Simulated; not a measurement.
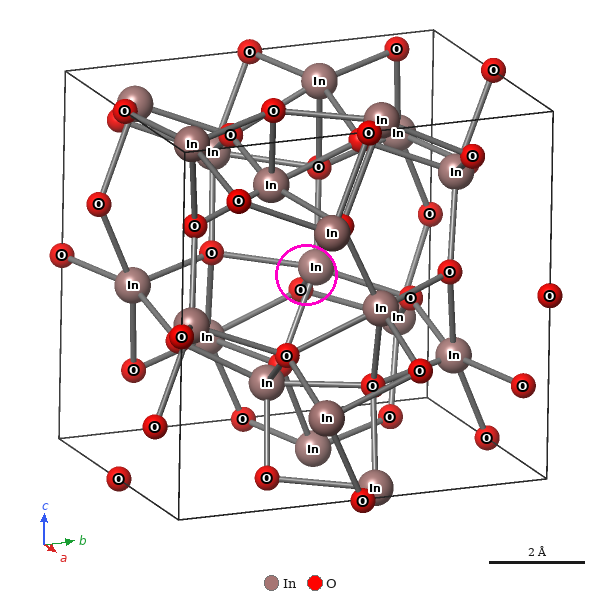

Crystal structure, ball-and-stick style, seen slightly off an axis. The supercell is drawn as a box. The host is In2O3, in a cell of 40 sites, and the cell carries a charge of +2. A ring marks the defect's site.

**What imperfection does the supercell contain?**

An oxygen vacancy. Around the empty site lie four In and two O at about 2.4 to 2.7 Å.

The atoms were relaxed in the host's cell with DFT PBE, scalar-relativistic, plane waves, PAW.

The PBE relaxation behind this (39 atoms in its input) took 33 s (wall time) on 4 threads of Intel Xeon 6975P-C (Granite Rapids), with a peak memory of 1.9 GiB. The machine was shared, so the time is rough. The program was a development build.
